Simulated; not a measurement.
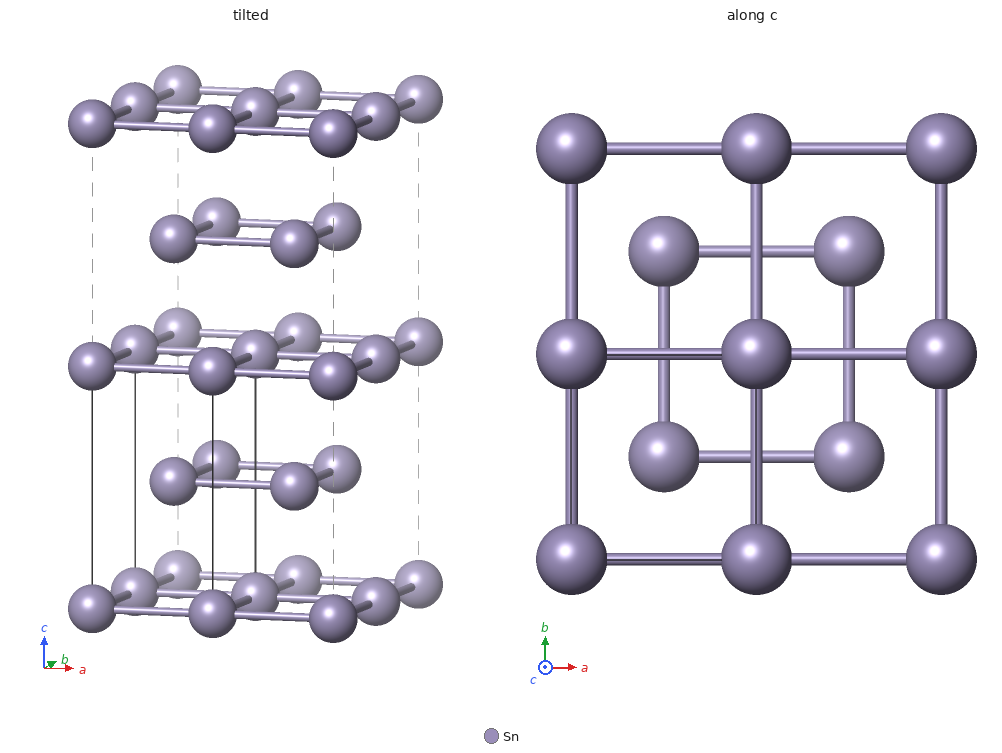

We look at a ball-and-stick model of the crystal slightly off an axis and along the c axis. The drawing covers 2×2×2 cells, and the solid lines enclose one conventional unit cell. Cell: a = 3.014 Å, b = 3.349 Å, c = 5.831 Å, α = 90.00°, β = 90.00°, γ = 90.00°.

Describe the arrangement of the atoms.

- The element is tin.
- The symmetry is that of Immm (No. 71), on a body-centred orthorhombic lattice.
- The cell holds two atoms.
- Coordination numbers (contacts within bonding distance): Sn 4.

The model was built from a structure as deposited in the Crystallography Open Database. The cell was then strained or its atoms displaced on purpose. The program was used for an electronic-structure calculation on it.

Time and hardware: the PBEsol single point behind this took 10 s of wall time on one thread of AMD EPYC 9R45 (Zen 5), with a peak memory of 0.63 GiB. The host was shared, so the time is rough. The program was a development build.
